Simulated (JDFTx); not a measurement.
# CrB2 (P1) in JDFTx: single point with PBEsol

Aim: the single point of CrB2 with PBEsol.

Program: JDFTx 1.7.0 (patched build). These are calculated values, not measurements. Logs are shortened: lines on timing, memory, paths and dates and some standing lists are left out, and cuts for length are marked. The log counts tension as positive stress, the text compression.

### 1 The cell of the first run

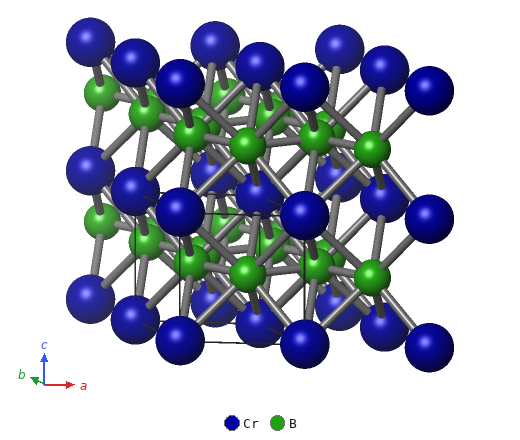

The structure, seen slightly off an axis (chromium blue, boron green).

### 2 Single point, PBEsol, collinear spin, ferromagnetic start (atoms moved at random, drawn with an rms of 0.05 Å)

Input file CrB2.in:

```
lattice \
    5.6124865901    -2.8062432951     0.0000000000 \
    0.0000000000     4.8605559654     0.0000000000 \
    0.0000000000     0.0000000000     5.8014592026
coords-type Lattice
ion Cr     0.0098560000     0.0203000000     0.0028220000 1
ion B      0.6674140000     0.3411650000     0.4848620000 1
ion B      0.3331070000     0.6536600000     0.5138220000 1

ion-species pseudo/Cr.upf
ion-species pseudo/B.upf
elec-cutoff 47 376
elec-ex-corr gga-PBEsol
kpoint-folding 10 10 9
elec-smearing Fermi 0.0018374661
elec-n-bands 18
spintype z-spin
initial-magnetic-moments Cr 3
elec-initial-magnetization 3 no
electronic-SCF nIterations 100 energyDiffThreshold 1e-09
electronic-minimize nIterations 30 energyDiffThreshold 1e-7
converge-empty-states yes
forces-output-coords Cartesian

dump-name run.$VAR
dump End Ecomponents EigStats BandEigs Kpoints Forces Stress
```

Potentials or basis: PseudoDojo-SR-PBEsol-0.4.1-standard with smoothed tails.

Launch:

```sh
$ jdftx -c 1 -i CrB2.in -o CrB2.out
```

Output:

```text
*************** JDFTx 1.7.0 (patched build) ***************

Input parsed successfully to the following command list (including defaults):
[... the input with its defaults ...]

---------- Setting up symmetries ----------

Found 24 point-group symmetries of the bravais lattice
Found 1 space-group symmetries with basis
Applied RMS atom displacement 0 bohrs to make symmetries exact.

---------- Initializing the Grid ----------
R =
[      5.61249     -2.80624            0  ]
[            0      4.86056            0  ]
[            0            0      5.80146  ]
unit cell volume = 158.263
G =
[     1.1195   0.646344         -0  ]
[          0    1.29269          0  ]
[          0         -0    1.08304  ]
Minimum fftbox size, Smin = [  52  52  52  ]
Chosen fftbox size, S = [  54  54  54  ]

---------- Initializing tighter grid for wavefunction operations ----------
R =
[      5.61249     -2.80624            0  ]
[            0      4.86056            0  ]
[            0            0      5.80146  ]
unit cell volume = 158.263
G =
[     1.1195   0.646344         -0  ]
[          0    1.29269          0  ]
[          0         -0    1.08304  ]
Minimum fftbox size, Smin = [  36  36  36  ]
Chosen fftbox size, S = [  36  36  36  ]

---------- Exchange Correlation functional ----------
Initalized PBEsol GGA exchange.
Initalized PBEsol GGA correlation.

---------- Setting up pseudopotentials ----------
Width of ionic core gaussian charges (only for fluid interactions / plotting) set to 0

Reading pseudopotential file 'pseudo/Cr.upf':
  'Cr' pseudopotential, 'PBESOL' functional
  Generated using ONCVPSP code by D. R. Hamann
  14 valence electrons, 4 orbitals, 6 projectors, 1001 radial grid points, with lMax = 2
    3S    l: 0   occupation:  2.0   eigenvalue: -2.711048
    3P    l: 1   occupation:  6.0   eigenvalue: -1.666113
    3D    l: 2   occupation:  5.0   eigenvalue: -0.107633
    4S    l: 0   occupation:  1.0   eigenvalue: -0.147586
  Core radius for overlap checks: 1.64 bohrs.

Reading pseudopotential file 'pseudo/B.upf':
  'B' pseudopotential, 'PBESOL' functional
  Generated using ONCVPSP code by D. R. Hamann
  3 valence electrons, 2 orbitals, 4 projectors, 1001 radial grid points, with lMax = 1
    2S    l: 0   occupation:  2.0   eigenvalue: -0.344017
    2P    l: 1   occupation:  1.0   eigenvalue: -0.130657
  Core radius for overlap checks: 1.18 bohrs.

Initialized 2 species with 3 total atoms.

Folded 1 k-points by 10x10x9 to 900 k-points.

---------- Setting up k-points, bands, fillings ----------
Adding inversion symmetry to k-mesh for non-inversion-symmetric unit cell.
Reduced to 452 k-points under symmetry.
Computing the number of bands and number of electrons
Calculating initial fillings.
nElectrons:  20.000000   nBands: 18   nStates: 904

----- Setting up reduced wavefunction bases (one per k-point) -----
average nbasis = 2435.406 , ideal nbasis = 2435.675

---------- Setting up ewald sum ----------
Optimum gaussian width for ewald sums = 1.796867 bohr.
Real space sum over 1089 unit cells with max indices [  5  5  4  ]
Reciprocal space sum over 2197 terms with max indices [  6  6  6  ]

---------- Allocating electronic variables ----------
Initializing wave functions:  linear combination of atomic orbitals
Cr (M=3) pseudo-atom majority spin occupations:   s ( 1 1 )  p ( 3 )  d ( 3.5 )
Cr (M=3) pseudo-atom minority spin occupations:   s ( 1 1 )  p ( 3 )  d ( 0.5 )
B pseudo-atom occupations:   s ( 2 )  p ( 1 )
	FillingsUpdate:  mu: +0.416765227  nElectrons: 20.000000  magneticMoment: [ Abs: 1.27163  Tot: +1.18152 ]
LCAOMinimize: Iter:   0  F: -91.1896376442564929  |grad|_K:  4.733e-03  alpha:  1.000e+00
	FillingsUpdate:  mu: +0.649241750  nElectrons: 20.000000  magneticMoment: [ Abs: 2.11883  Tot: +1.91096 ]
LCAOMinimize: Iter:   1  F: -92.0390857351703175  |grad|_K:  3.945e-04  alpha:  2.635e-01  linmin:  2.379e-01  cgtest: -9.776e-01
LCAOMinimize: 	Bad step direction: g.d > 0.
[... 23 lines of inner loops ...]
LCAOMinimize: Iter:  11  F: -92.0460425556706099  |grad|_K:  1.318e-06  alpha:  5.007e-01  linmin: -3.533e-07  cgtest: -6.890e-03
	FillingsUpdate:  mu: +0.615467614  nElectrons: 20.000000  magneticMoment: [ Abs: 1.52531  Tot: +1.42281 ]
LCAOMinimize: Iter:  12  F: -92.0460427574328008  |grad|_K:  2.498e-07  alpha:  7.116e-01  linmin:  6.765e-04  cgtest: -4.689e-03
LCAOMinimize: Converged (|Delta F|<1.000000e-06 for 2 iters).

-------- Electronic minimization -----------
Will mix electronic density at each iteration.
	FillingsUpdate:  mu: +0.615467614  nElectrons: 20.000000  magneticMoment: [ Abs: 1.52531  Tot: +1.42281 ]
	FillingsUpdate:  mu: +0.611836696  nElectrons: 20.000000  magneticMoment: [ Abs: 1.52531  Tot: +1.42281 ]
SCF: Cycle:  0   F: -92.099283339438941   dF: -5.324e-02   |Residual|: 4.089e-02   |deigs|: 5.157e-02
	FillingsUpdate:  mu: +0.604638724  nElectrons: 20.000000  magneticMoment: [ Abs: 1.47584  Tot: +1.35962 ]
SCF: Cycle:  1   F: -92.100353086159160   dF: -1.070e-03   |Residual|: 2.646e-02   |deigs|: 1.216e-02
	FillingsUpdate:  mu: +0.608438266  nElectrons: 20.000000  magneticMoment: [ Abs: 1.46593  Tot: +1.34889 ]
SCF: Cycle:  2   F: -92.100705011928355   dF: -3.519e-04   |Residual|: 1.601e-02   |deigs|: 5.247e-03
	FillingsUpdate:  mu: +0.605904731  nElectrons: 20.000000  magneticMoment: [ Abs: 1.43733  Tot: +1.32362 ]
SCF: Cycle:  3   F: -92.100911806291933   dF: -2.068e-04   |Residual|: 1.723e-03   |deigs|: 2.559e-03
	FillingsUpdate:  mu: +0.606025731  nElectrons: 20.000000  magneticMoment: [ Abs: 1.43721  Tot: +1.32624 ]
SCF: Cycle:  4   F: -92.100914049409283   dF: -2.243e-06   |Residual|: 7.299e-04   |deigs|: 3.135e-04
	FillingsUpdate:  mu: +0.606016092  nElectrons: 20.000000  magneticMoment: [ Abs: 1.43699  Tot: +1.32675 ]
SCF: Cycle:  5   F: -92.100914278325661   dF: -2.289e-07   |Residual|: 3.302e-04   |deigs|: 1.816e-04
	FillingsUpdate:  mu: +0.606015412  nElectrons: 20.000000  magneticMoment: [ Abs: 1.43655  Tot: +1.32655 ]
SCF: Cycle:  6   F: -92.100914370462959   dF: -9.214e-08   |Residual|: 8.083e-05   |deigs|: 3.127e-04
	FillingsUpdate:  mu: +0.606021482  nElectrons: 20.000000  magneticMoment: [ Abs: 1.43659  Tot: +1.32647 ]
SCF: Cycle:  7   F: -92.100914390302378   dF: -1.984e-08   |Residual|: 3.234e-05   |deigs|: 2.549e-04
	FillingsUpdate:  mu: +0.606025393  nElectrons: 20.000000  magneticMoment: [ Abs: 1.43654  Tot: +1.32645 ]
SCF: Cycle:  8   F: -92.100914398206285   dF: -7.904e-09   |Residual|: 1.137e-05   |deigs|: 2.502e-04
	FillingsUpdate:  mu: +0.606026247  nElectrons: 20.000000  magneticMoment: [ Abs: 1.43650  Tot: +1.32642 ]
SCF: Cycle:  9   F: -92.100914399690581   dF: -1.484e-09   |Residual|: 4.791e-06   |deigs|: 1.308e-04
	FillingsUpdate:  mu: +0.606026440  nElectrons: 20.000000  magneticMoment: [ Abs: 1.43648  Tot: +1.32641 ]
SCF: Cycle: 10   F: -92.100914400420763   dF: -7.302e-10   |Residual|: 3.111e-06   |deigs|: 1.923e-04
	FillingsUpdate:  mu: +0.606026223  nElectrons: 20.000000  magneticMoment: [ Abs: 1.43645  Tot: +1.32639 ]
SCF: Cycle: 11   F: -92.100914400543289   dF: -1.225e-10   |Residual|: 1.350e-06   |deigs|: 1.049e-04
SCF: Converged (|Delta E|<1.000000e-09 for 2 iters).

Setting wave functions to eigenvectors of Hamiltonian
Converging empty states (this may take a while):
EmptyStates: None of the convergence criteria satisfied.
|deigs|: 5.959e-04

# Stress tensor in Cartesian coordinates [Eh/a0^3]:
[  0.000161326  5.55408e-05 -7.05744e-07  ]
[  5.55408e-05  0.000307456  2.16138e-06  ]
[ -7.05744e-07  2.16138e-06  0.000416427  ]

# Ionic positions in lattice coordinates:
ion Cr   0.009856000000000   0.020300000000000   0.002822000000000 1
ion B   0.667414000000000   0.341165000000000   0.484862000000000 1
ion B   0.333107000000000   0.653660000000000   0.513822000000000 1

# Forces in Cartesian coordinates:
force Cr   0.000766327622153  -0.010864151774733  -0.001710030647804 1
force B   0.010302121025431  -0.011202410543326   0.009420675530362 1
force B  -0.011065085602149   0.022067496802696  -0.007712136726213 1

# Energy components:
   Eewald =      -68.1598017405478345
       EH =       22.3849448883788469
     Eloc =      -69.7373585782701468
      Enl =       -6.5245401741768045
      Exc =      -15.6056700231576180
 Exc_core =        2.7125533362564251
       KE =       42.8295639062938989
-------------------------------------
     Etot =      -92.1003083852232436
       TS =        0.0006060153200401
-------------------------------------
        F =      -92.1009144005432887

IonicMinimize: Iter:   0  F: -92.100914400543289  |grad|_K:  1.111e-02
IonicMinimize: None of the convergence criteria satisfied after 0 iterations.

#--- Lowdin population analysis ---
# oxidation-state Cr +0.677
# magnetic-moments Cr +1.399
# oxidation-state B -0.321 -0.322
# magnetic-moments B -0.036 -0.035

Dumping 'run.eigStats' ...
	eMin: -2.056361 at state 0 ( [ +0.000000 +0.000000 +0.000000 ] spin 1 )
	HOMO: +0.605988 at state 89 ( [ +0.100000 +0.400000 -0.222222 ] spin 1 )
	mu  : +0.606026
	LUMO: +0.606030 at state 418 ( [ +0.500000 +0.100000 -0.222222 ] spin 1 )
	eMax: +1.216947 at state 701 ( [ +0.300000 +0.200000 -0.444444 ] spin -1 )
	HOMO-LUMO gap: +0.000042
	Optical gap  : +0.009494 at state 252 ( [ +0.300000 +0.200000 -0.111111 ] spin 1 )
WARNING: the last solve of the electrons (or of bands or displaced states from it) ended unconverged.
Done!
```

Wall time 34 min (1 thread of Arm Neoverse V1, shared host); peak memory 1.8 GiB.

What came out:

```yaml
Free_energy: -2506.1936 eV
Pressure: -8.7 GPa
Largest_force: 1.330 eV/Å
Band_gap_on_the_k_mesh: none (metal or under the smearing width)
Net_moment: 1.33 μB per cell
Absolute_moment: 1.44 μB per cell
Site_moments: Cr +1.40; B -0.04 μB
Loewdin_charges: Cr +0.68; B -0.32 e
```

Forces in eV/Å, atoms in the order of the input:
```
Cr   0.039 -0.559 -0.088
B    0.530 -0.576  0.484
B   -0.569  1.135 -0.397
```

Levels at points of the mesh, in eV from the Fermi level:
Spin up:
```tsv
k point	band 8	band 9	band 10	band 11	band 12	band 13	band 14
(0.00, 0.00, 0.00)	-3.66	-2.79	-0.55	-0.51	1.83	2.35	4.72
(0.00, 0.50, 0.00)	-4.19	-3.82	-0.90	-0.08	0.42	3.65	5.61
(0.50, 0.00, 0.00)	-4.13	-3.59	-0.93	-0.09	0.42	3.33	5.67
(0.50, 0.50, 0.00)	-4.01	-3.56	-0.95	-0.08	0.42	2.99	5.77
```
Spin down:
```csv
k point,band 6,band 7,band 8,band 9,band 10,band 11,band 12,band 13
"(0.00, 0.00, 0.00)",-3.60,-3.14,-2.77,-2.49,0.49,0.57,2.65,3.04
"(0.00, 0.50, 0.00)",-10.18,-4.18,-3.82,-2.82,0.13,1.31,2.05,3.65
"(0.50, 0.00, 0.00)",-10.28,-4.07,-3.68,-2.70,0.07,1.29,2.04,3.33
"(0.50, 0.50, 0.00)",-10.21,-3.96,-3.54,-2.67,0.05,1.28,2.03,2.99
```

Caveat: the empty levels aren't tightly converged; a cell with one magnetic atom can't hold antiferromagnetic order, which such compounds often take.
